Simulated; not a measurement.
The input:

```
crystal:
  lattice:
    - [3.8970639245, 5.3887e-06, 0.0]
    - [-5.3328e-06, 3.8206509064, 0.0]
    - [0.0, 0.0, 30.6344298628]
  atoms:
    - { symbol: Sn, position: [0.9998505514, 0.9998505514, 0.4614165619] }
    - { symbol: O, position: [0.9998515524, 0.4998510996, 0.5000006571] }
    - { symbol: O, position: [0.4998510996, 0.9998515524, 0.5000006571] }
    - { symbol: Sn, position: [0.4998494504, 0.4998494504, 0.5385847822] }
  periodic: [true, true, false]
basis:
  ecutwfc: 420
kpoints:
  mp_grid: { grid: [6, 6, 1] }
  band_path:
    path:
      - [0, 0, 0]
      - [0.5, 0, 0]
      - [0.5, 0.5, 0]
      - [0, 0.5, 0]
      - [0, 0, 0]
      - [0.5, 0.5, 0]
    npoints: 8
hamiltonian:
  xc: pbe
  dispersion: d3bj
scf:
  occupations: { method: gaussian, width: 0.02 }
output:
  forces: true
  stress: true
  eigenvalues: true
  write_density: true
  write_potential: true
  elf: true
  volumetric_format: npy
relax:
  adjacent_minimum: "off"
  f_tol: 0.01
  max_steps: 40
```

Command:
```bash
dft run input.yaml --threads 2 --pin off --max-ram 5120MiB --backend cpu --events-out ev --progress --plain --runs-dir out
```

What does the potential across the slab give for the band edges against vacuum?

From the vacuum level at the right face the ionisation potential is 5.34 eV and the electron affinity 2.35 eV; the left face gives the same. The slab's gap, their difference before rounding, is 2.99 eV. The two vacuum levels agree, so the slab has no net dipole along its normal. The outermost atoms are 2.3 Å apart, which leaves 28.3 Å of vacuum in a cell 30.6 Å high.

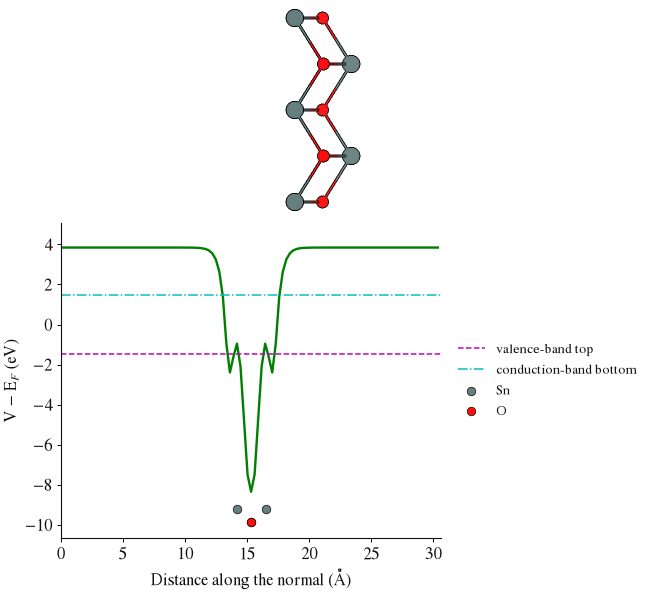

Plane-averaged electrostatic potential energy of an electron across the slab; circles at the bottom mark the heights of the atoms (positions after relaxation). The structure is drawn too.

Time and hardware: the PBE+D3(BJ) relaxation behind this (4 atoms in its input) took 12 s of wall time on 2 threads of AMD EPYC 9R45 (Zen 5), with a peak memory of 0.72 GiB. The host was shared with other jobs. The program was a development build.
